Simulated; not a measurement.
System: a (001) slab cut from MoSe$_{2}$ (R3m), ended by Se planes, 12 atoms in the cell, the slab at its places in the relaxed adsorbed structure.

```cif
data_structure
_symmetry_space_group_name_H-M 'P 1'
_symmetry_Int_Tables_number 1
_cell_length_a 6.5654
_cell_length_b 6.5654
_cell_length_c 22.9434
_cell_angle_alpha 90.000
_cell_angle_beta 90.000
_cell_angle_gamma 120.000
_cell_volume 856.46
loop_
_atom_site_label
_atom_site_type_symbol
_atom_site_fract_x
_atom_site_fract_y
_atom_site_fract_z
_atom_site_occupancy
Se1 Se 0.66667 0.33333 0.34868 1
Se2 Se 0.66667 0.83333 0.34868 1
Se3 Se 0.16667 0.33333 0.34868 1
Se4 Se 0.16667 0.83333 0.34868 1
Mo1 Mo 0.49999 0.49990 0.42173 1
Mo2 Mo 0.49964 0.99979 0.42177 1
Mo3 Mo 0.00000 0.50022 0.42176 1
Mo4 Mo 0.00020 0.99999 0.42160 1
Se5 Se 0.66642 0.33320 0.49476 1
Se6 Se 0.66692 0.83312 0.49452 1
Se7 Se 0.16666 0.33336 0.49471 1
Se8 Se 0.16634 0.83342 0.49481 1
```

Method: DFT PBE+D3(BJ), scalar-relativistic, plane waves, PAW, no spin polarisation, 3×3×1 k mesh, 420 eV cutoff.

What does the potential across the slab give for the band edges against vacuum?

From the vacuum level at the right face the ionisation potential is 5.28 eV and the electron affinity 3.72 eV; the left face gives the same. The slab's gap, their difference before rounding, is 1.55 eV. The two vacuum levels agree, so the slab has no net dipole along its normal. The outermost atoms are 3.4 Å apart, which leaves 19.6 Å of vacuum in a cell 22.9 Å high.

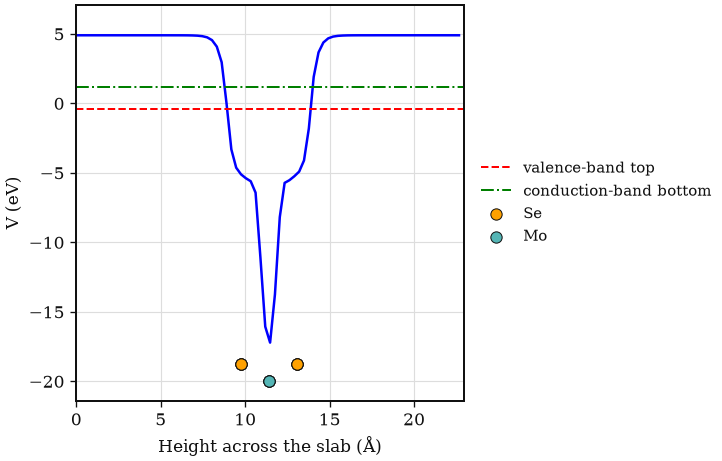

Plane-averaged electrostatic potential energy of an electron across the slab; circles at the bottom mark the heights of the atoms.

Cost: the PBE+D3(BJ) single point behind this (12 atoms in its input) took 23 s of wall time on 4 threads of Intel Xeon Platinum 8259CL (Skylake/Cascade Lake), with a peak memory of 2.1 GiB. Command: `dft run input.yaml --threads 4 --pin off --max-ram 10240MiB --backend cpu --events-out ev --progress --plain --runs-dir out`. The host was shared with other jobs. The program was a development build.
